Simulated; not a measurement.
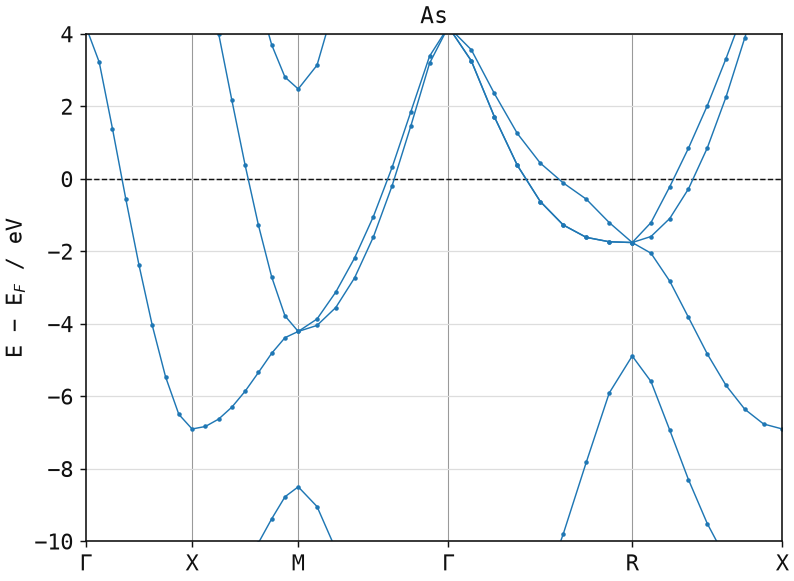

Band structure. Energies are counted from the Fermi level.

Which Bravais lattice do the labels of the path belong to?

Answer. A simple cubic lattice: the path Γ–X–M–Γ–R–X runs through the special points of its Brillouin zone.

System: simple cubic As, space group Pm-3m (No. 221), 1 atom in the cell.

```xyz
1
Lattice="2.7037 0.0000 0.0000 0.0000 2.7037 0.0000 0.0000 0.0000 2.7037" Properties=species:S:1:pos:R:3 pbc="T T T"
As    1.3518    1.3518    1.3518
```

Level of theory: PBEsol, PAW data sets made for the crystal, no spin polarisation, no spin-orbit coupling, 10×10×10 k mesh, Fermi-Dirac smearing of 0.05 eV.

Is there a gap at the Fermi level?

Answer. A metal: 3 bands cross the Fermi level along this path.

On which lines of the path do bands cross the Fermi level?

Answer. Bands cross the Fermi level on every line of the path.

Which levels at M lie nearest to the Fermi level?

Answer. At M the nearest levels lie 4.21 eV below and 2.48 eV above the Fermi level.

Spin-orbit coupling is left out, which matters for As. This isn't the form of As at room conditions, which is rhombohedral. Bands are joined in order of energy, so crossings between the computed points show as kinks or gaps.

Time and hardware: the PBEsol band structure behind this took 2.9 s of wall time on one thread of AMD EPYC 7R13 (Zen 3), with a peak memory of 0.33 GiB. The command was `dft run input.yaml --threads 1 --pin off --max-ram 3072MiB --backend cpu --events-out ev --progress --plain --runs-dir out`. The host was shared, so the time is rough. The program was a development build.
